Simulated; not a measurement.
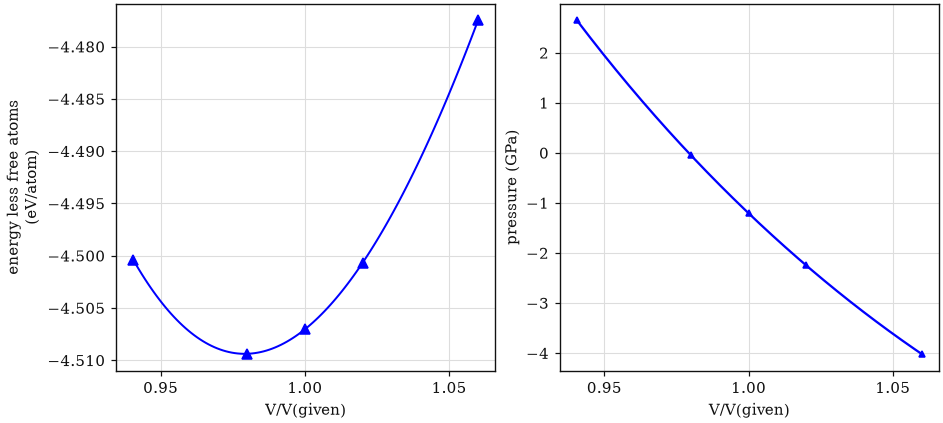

The picture above shows the energy less free atoms and pressure against V/V(given) for Sb, space group Pm-3m (No. 221).

Cell as given: a = 3.083 Å, b = 3.083 Å, c = 3.083 Å, α = 90.00°, β = 90.00°, γ = 90.00°; 1 atom.

Computed with an electronic-structure code: periodic Kohn-Sham DFT of a crystal at fixed atoms, scaled to the stated factor times the given cell; pressure positive in compression, energy less spherical unpolarised free atoms. Level: PBEsol.

```
           setting              value
            method  all-electron LAPW
        relativity             scalar
            k mesh           12×12×12
       occupations        Fermi–Dirac
    smearing width            0.05 eV
basis error target     0.5 (meV/atom)
           nucleus           Gaussian
```

V(given) is 29.31 Å³/atom.

### What equilibrium volume and bulk modulus follow from the curve?

A third-order Birch–Murnaghan fit gives V0 = 28.70 Å³/atom, B0 = 60 GPa and B′ = 4.2.

### What does the pressure do across the range?

It falls from 2.644 GPa at V/V(given) 0.941 to −4.019 GPa at 1.060, and changes sign near 0.979.

Limits of the calculation: no spin-orbit coupling on heavy atoms.

The computed values:

```csv
V/V(given),energy less free atoms (eV/atom),pressure (GPa)
0.941,-4.5004,2.644
0.980,-4.5094,-0.049
1.000,-4.5070,-1.208
1.020,-4.5007,-2.251
1.060,-4.4775,-4.019
```

Cost: 5 timed runs behind this took 7.1 to 9.7 s of wall time each (median 7.7 s), on one thread (processor not recorded). The program was a development build.
